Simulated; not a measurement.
Given this structure:

```yaml
crystal:
  lattice:
    - [4.35684, 0.00000, 0.00000]
    - [0.00000, 4.35684, 0.00000]
    - [0.00000, 0.00000, 4.35684]
  atoms:
    - { symbol: Si, position: [0.00000, 0.00000, 0.00000] }
    - { symbol: C, position: [0.25000, 0.25000, 0.75000] }
    - { symbol: Si, position: [0.00000, 0.50000, 0.50000] }
    - { symbol: C, position: [0.25000, 0.75000, 0.25000] }
    - { symbol: Si, position: [0.50000, 0.00000, 0.50000] }
    - { symbol: C, position: [0.75000, 0.25000, 0.25000] }
    - { symbol: Si, position: [0.50000, 0.50000, 0.00000] }
    - { symbol: C, position: [0.75000, 0.75000, 0.75000] }
```

Question: What would you see if this were drawn?

Answer: Formula: SiC. Space group: F-43m (No. 216). Lattice: face-centred cubic. In terms of structure types, this is zinc blende (sphalerite type). Counting shared atoms by their share gives 4 Si, 4 C, or 8 atoms. Each Si atom is coordinated by four C in a tetrahedral arrangement at 1.89 Å. C is coordinated by four Si in a tetrahedral arrangement at 1.89 Å. The bonds build a three-dimensional framework.

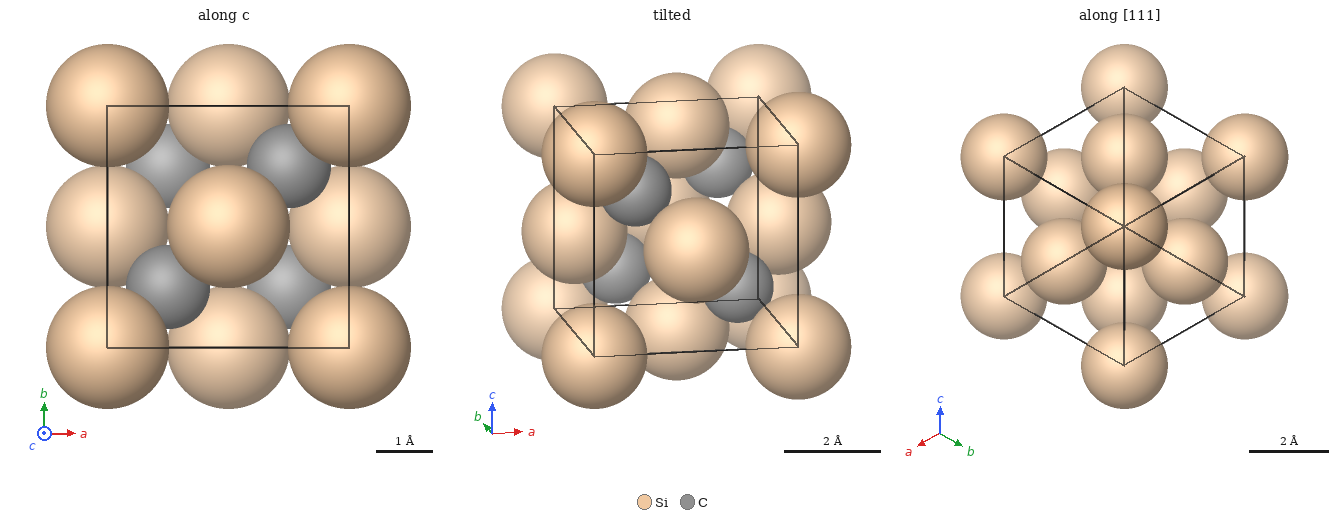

Space-filling drawing of the structure, looking along the c axis, slightly off an axis and along [111]. Thin lines show the conventional unit cell, with boundary atoms drawn in all their periodic places.

The initial geometry was a structure as deposited in the Crystallography Open Database. Earlier steps of the study may have refined or changed the cell and positions. It was the input of a calculation with the program.

Run time: the PBEsol phonon run behind this took 93 s of wall time on one thread of Arm Neoverse V2, with a peak memory of 0.67 GiB. Launch command: `dft run input.yaml --threads 1 --pin off --max-ram 4096MiB --backend cpu --events-out ev --progress --plain --runs-dir out`. The host was shared, so the time is rough. The program was a development build.
